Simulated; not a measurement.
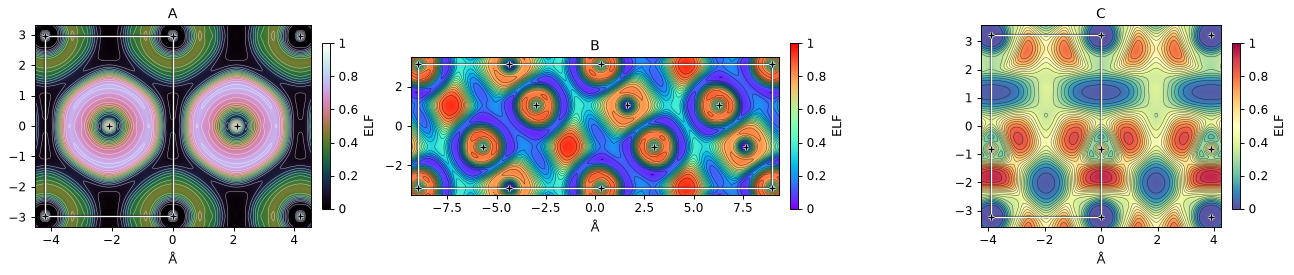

The ELF of 3 systems, each on a plane through atoms (crosses mark nuclei in the plane).

These are results of Kohn-Sham DFT of a periodic cell, HSE06 form with a typed share of exact exchange, built-in PAW, not measurements.

System 1: Y$_{2}$C, the (110) plane of the conventional cell. Space group R-3m; not relaxed (largest force 0.4 eV/Å).

System 2: TlI, the (101) plane of the conventional cell. Space group Pm-3m.

```
CELL_PARAMETERS angstrom
4.19800 0.00000 0.00000
0.00000 4.19800 0.00000
0.00000 0.00000 4.19800
ATOMIC_POSITIONS crystal
Tl 0.00000 0.00000 0.00000
I 0.50000 0.50000 0.50000
```

System 3: SiGe, the (010) plane of the conventional cell. Space group P6₃mc; a cell that goes back to a database of computed crystals (as listed there, or changed since), not necessarily the ambient phase.

> Match each panel to its system.

Panel A is system 2, TlI: the plane holds Tl and I. Tl–I (3.64 Å): the ELF peaks at about 0.75 in the valence shell of I, 1.3 Å from its nucleus, and drops to about 0.10 between the two atoms. Panel B is system 1, Y$_{2}$C: the plane holds Y and C. Y–C (2.49 Å): the ELF peaks at about 0.80 in the valence shell of C, 0.7 Å from its nucleus, and is about 0.20 at the midpoint; no shared electron pair shows on this line. Panel C is system 3, SiGe: the plane holds Ge and Si. Si–Ge (2.41 Å): the ELF peaks at about 0.95 between the atoms, as expected for a covalent bond.

Run times: 3 timed runs behind this (inputs of 2 to 4 atoms) needed 15 to 67 s of wall time each, on 2 threads of Intel Xeon at 2.7 GHz. Launch command: `dft run input.yaml --threads 2 --pin off --max-ram 5632MiB --backend cpu --events-out ev --progress --plain --runs-dir out`. The hosts were shared, so the times are rough. The program was a development build.
